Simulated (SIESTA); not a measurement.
**A series of single points on SiO₂**

System: SiO₂ (R32, 9 atoms in the cell).
Method: Kohn-Sham DFT of a periodic cell, LDA, PseudoDojo 0.4 standard, converted to PSML, no spin polarisation (SIESTA 5.4.2).

The 7 runs differ only in the geometry, by an even scaling of the cell at fixed fractional positions. The structure derives from a Materials Project entry.

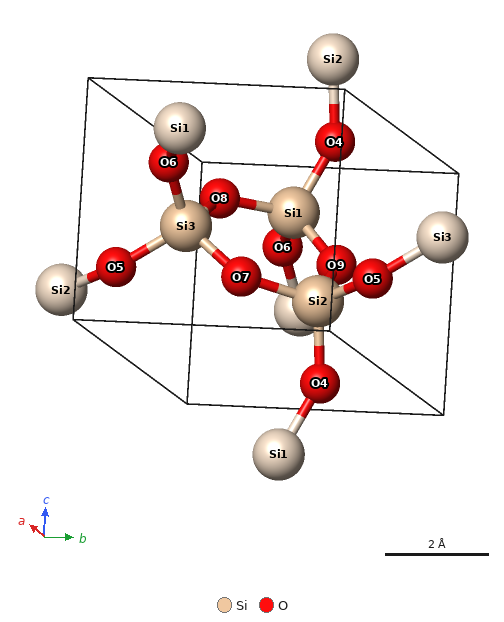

Figure 1. The structure of run 4 (ball-and-stick view of the cell of the calculation, seen at an oblique angle; neighbours outside the cell are drawn fainter; atoms are numbered from 1 in the order of the input). An atom can appear more than once, as a periodic image.

**Input of run 4**
```
SystemName                      SiO2
SystemLabel                     SiO2
NumberOfSpecies                 2
NumberOfAtoms                   9
%block ChemicalSpeciesLabel
  1  14 Si
  2   8 O
%endblock ChemicalSpeciesLabel

LatticeConstant                 1.0 Ang
%block LatticeVectors
     3.9755720963     2.2952976200     2.6165425814
    -3.9755720963     2.2952976200     2.6165425814
     0.0000000000    -4.5905952400     2.6165425814
%endblock LatticeVectors
AtomicCoordinatesFormat         Fractional
%block AtomicCoordinatesAndAtomicSpecies
     0.2843290800     0.5000000000     0.7156709200  1  Si
     0.5000000000     0.7156709200     0.2843290800  1  Si
     0.7156709200     0.2843290800     0.5000000000  1  Si
     0.3335183350     0.6664816650     0.0000000000  2  O
     0.6664816650     0.0000000000     0.3335183350  2  O
     0.0000000000     0.3335183350     0.6664816650  2  O
     0.6905117700     0.5000000000     0.3094882300  2  O
     0.5000000000     0.3094882300     0.6905117700  2  O
     0.3094882300     0.6905117700     0.5000000000  2  O
%endblock AtomicCoordinatesAndAtomicSpecies

%block kgrid.MonkhorstPack
    4   0   0  0.0
    0   4   0  0.0
    0   0   4  0.0
%endblock kgrid.MonkhorstPack
XC.Functional                   LDA
XC.Authors                      PW92
PAO.BasisSize                   DZP
PAO.EnergyShift                 0.003 Ry
Mesh.Cutoff                     800 Ry
OccupationFunction              FD
ElectronicTemperature           0.05 eV
MaxSCFIterations                120
SCF.MustConverge                false
SCF.Mixer.Method                Pulay
SCF.Mixer.Weight                0.25
SCF.Mixer.History               8
SCF.DM.Tolerance                5.0e-05
SCF.H.Tolerance                 1.0e-03 eV
WriteForces                     true
Charge.Mulliken                 end
```

Command:
```bash
siesta < SiO2.fdf > SiO2.out 2>&1
```

Lattice vectors (Å) and fractional positions of run 4:
```
   3.975572    2.295298    2.616543
  -3.975572    2.295298    2.616543
   0.000000   -4.590595    2.616543
Si  0.284329  0.500000  0.715671
Si  0.500000  0.715671  0.284329
Si  0.715671  0.284329  0.500000
O   0.333518  0.666482  0.000000
O   0.666482  0.000000  0.333518
O  -0.000000  0.333518  0.666482
O   0.690512  0.500000  0.309488
O   0.500000  0.309488  0.690512
O   0.309488  0.690512  0.500000
```

Run 2 differs from it as follows:
```diff
-     3.9755720963     2.2952976200     2.6165425814
-    -3.9755720963     2.2952976200     2.6165425814
-     0.0000000000    -4.5905952400     2.6165425814
+     3.9218415625     2.2642762819     2.5811795629
+    -3.9218415625     2.2642762819     2.5811795629
+     0.0000000000    -4.5285525637     2.5811795629
```

**Results, with one run withheld**

| run | volume per atom (Å³) | free energy per atom, from the lowest run given (meV) | pressure (GPa) | gap on the mesh (eV) |
| --- | --- | --- | --- | --- |
| 1 | 14.962 | 28.52 | 10.11 | 6.81 |
| 2 | 15.281 | ? | ? | ? |
| 3 | 15.599 | 2.92 | 3.03 | 6.56 |
| 4 | 15.918 | 0.00 | −0.02 | 6.41 |
| 5 | 16.236 | 2.84 | −2.77 | 6.24 |
| 6 | 16.554 | 10.87 | −5.27 | 6.06 |
| 7 | 16.873 | 23.63 | −7.53 | 5.87 |

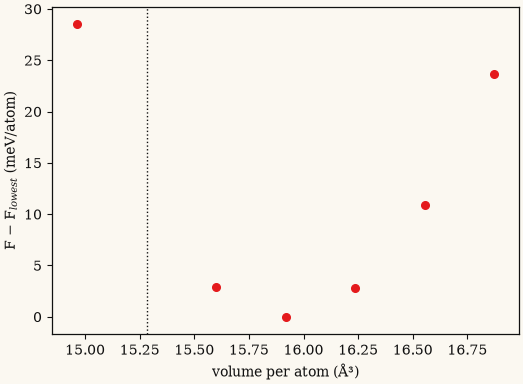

Figure 2. Free energy per atom of the runs given; the dotted line marks run 2.

What should run 2 give?

A cubic polynomial in V^(−2/3) (the Birch–Murnaghan form), fitted to the 6 runs given, misses them by under 0.01 meV per atom. With x = V^(−2/3) − 0.15747 Å⁻², it reads F = 0.22414 − 757.22 x + 6.4682e+05 x² + 66684 x³ (meV per atom). At run 2 it gives 12.18 meV per atom, and the run itself gives 12.21. The slope of the fit gives a pressure −dF/dV of 6.37 GPa there, and the run prints 6.39 GPa. The fit has its minimum at 15.914 Å³ per atom, where V d²F/dV² gives 145 GPa. Cell shape and fractional positions are held, so this is the stiffness under even scaling; the relaxed bulk modulus wasn't computed. The gap on the mesh goes, without turning, from 6.81 eV in run 1 to 5.87 eV in run 7; run 2 has 6.70 eV. These are gaps of this functional on this mesh, which can miss the band edges; they aren't the measured gap.

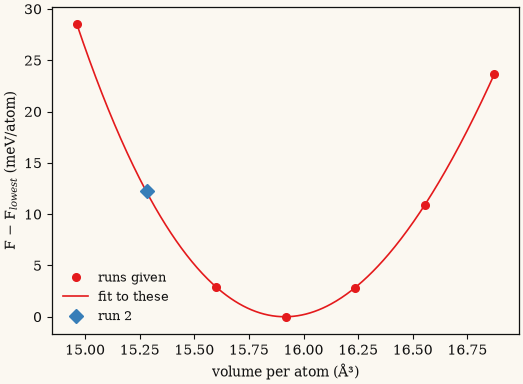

Figure 3. The fit and the withheld run.

**Some lines of the output (run 2)**
```
[...]
outcell: Cell volume (Ang**3)        :    137.5273
stepf: Fermi-Dirac step function
siesta: Etot    =     -3041.251297
siesta: FreeEng =     -3041.251297
        iscf     Eharris(eV)        E_KS(eV)     FreeEng(eV)     dDmax    Ef(eV) dHmax(eV)
siesta: E_KS(eV) =            -3051.7980
siesta: E_KS - E_eggbox =     -3051.7980
siesta: Etot    =     -3051.798033
siesta: FreeEng =     -3051.798033
siesta:         Fermi =      -5.529338
siesta: Cell volume =        137.527304 Ang**3
    Orbital volume contribution        =           5.081554 eV
```

Notes: Points of doubt noted for this run: mulliken charges of long orbitals. With a small basis of atomic orbitals these values can differ much from converged plane-wave results.

Time and hardware: 7 timed runs behind this (LDA single point; inputs of 9 atoms) took 81 to 91 s of wall time each (median 86 s), on one thread of Arm Neoverse V1. Launch command of the longest: `siesta SiO2.fdf > SiO2.out 2>&1`. The hosts were shared with other jobs.
